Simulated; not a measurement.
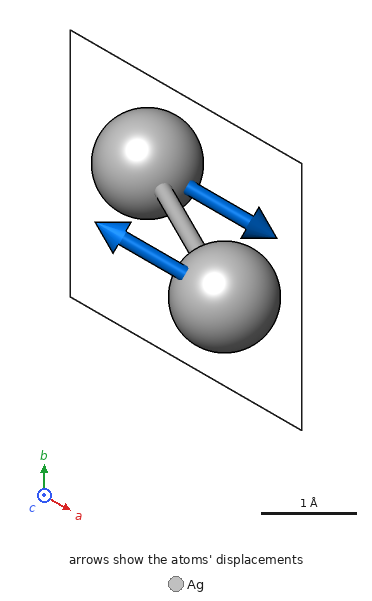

The lowest optical mode of crystalline Ag relaxed at 8 GPa, space group P6₃/mmc (No. 194), at the zone centre. The blue arrows are the displacements of the atoms (eigenvector over the root of the mass), of arbitrary overall length and sign. A ball-and-stick model of the cell of the calculation, seen along the c axis.

Level of theory: DFT PBEsol, scalar-relativistic, plane waves, PAW. Settings: plane-wave cutoff 420 eV; k-point mesh 18 × 18 × 10; occupations fermi dirac; smearing width 0.15 eV; target pressure 8 GPa; no spin polarisation.

The frequencies depend somewhat on the k-mesh and the smearing.

### Is this crystal at a minimum with respect to the drawn distortion?

Yes: this softest mode has a real frequency, and so have all others here. That speaks for this wave vector alone: the rest of the zone isn't judged here. This is the E₂g mode (doubly degenerate; one member of the set is drawn) at 80 cm⁻¹, the lowest optical level, Raman-active by symmetry. All motion is along a; atoms of one kind move against one another, with no net shift of their sublattice.

The PBEsol phonon run behind this took 53 s (wall time) on one thread of Intel Xeon 6975P-C (Granite Rapids), with a peak memory of 1.3 GiB. Launch command: `dft run input.yaml --threads 1 --pin off --max-ram 3072MiB --backend cpu --events-out ev --progress --plain --runs-dir out`. The host was shared with other jobs. The program was a development build.
